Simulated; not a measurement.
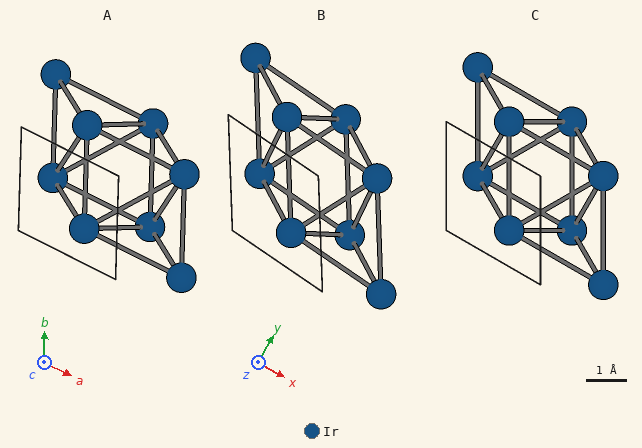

A crystal of Ir (P6_3/mmc): the cell is strained in shear in the xy plane, with the atoms kept at their fractional coordinates. x, y and z are the Cartesian axes of the input. The picture is a ball-and-stick view of the cell of the calculation, repeated 2 × 2 × 1 with one cell outlined, seen along the c axis.

All numbers below come from DFT r2SCAN, scalar-relativistic, plane waves, PAW. Set-up: plane-wave cutoff 500 eV; k-point mesh 18 × 18 × 12; occupations gaussian; smearing width 0.15 eV; no spin polarisation. Energies (free energies at the smearing named) are counted from the cell as listed in its source, which wasn't relaxed.

Rank the frames from lowest to highest energy.

Answer. Lowest first: C (the strain 0.00, 0.0 meV/atom), A (the strain 0.1125, 111.0 meV/atom), B (the strain −0.15, 194.4 meV/atom). Over the whole scan: the lowest computed point lies at the strain 0.00 (0.0 meV/atom). The unrelaxed reference is under a pressure of −8.8 GPa. The distortion takes the space group from P6_3/mmc to P2_1/m. At the strain −0.15 the cell of the drawing goes a 2.751 → 2.759 Å, b 2.751 → 2.932 Å, γ 120.0° → 126.3°.

Run times: 5 of the runs behind this (r2SCAN single point; inputs of 2 atoms) needed 13 to 80 s of wall time each (median 60 s), on one thread of AMD EPYC 7R43 (Zen 3). Launch command: `dft run input.yaml --threads 1 --pin off --max-ram 2560MiB --backend cpu --events-out ev --progress --plain --runs-dir out`. The hosts were shared, so the times are rough. The program was a development build.
